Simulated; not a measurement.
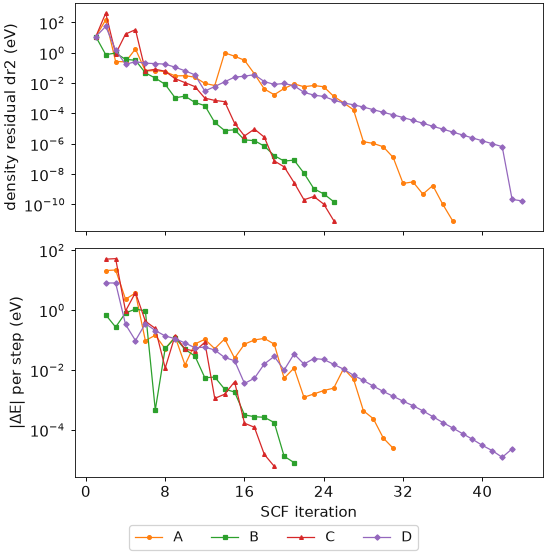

The same cell was run with different SCF settings; each curve is one run.
The run: NiS (R3m, 6 atoms in the cell), by the program, DFT, r2SCAN, PAW, plane waves, scalar-relativistic; cutoff 500 eV, 5×5×5 k-mesh, Fermi–Dirac smearing of 0.05 eV, collinear spins.

A: Broyden, beta 0.7, history 8, no preconditioner
B: default SCF settings
C: Broyden, beta 1.0, history 16, no preconditioner
D: Anderson, beta 1.0, backtracking line search

Which runs converged, and in how many iterations?

Answer. Run B converged in 25 iterations. Run C converged in 25 iterations. Run A converged in 37 iterations. Run D converged in 44 iterations.

The converged runs agree in energy within 1 meV per atom.

Run times: 4 timed runs behind this (inputs of 6 atoms) took 48 to 82 s of wall time each, on 2 threads of Arm Neoverse V2. The hosts were shared with other jobs. The program was a development build.
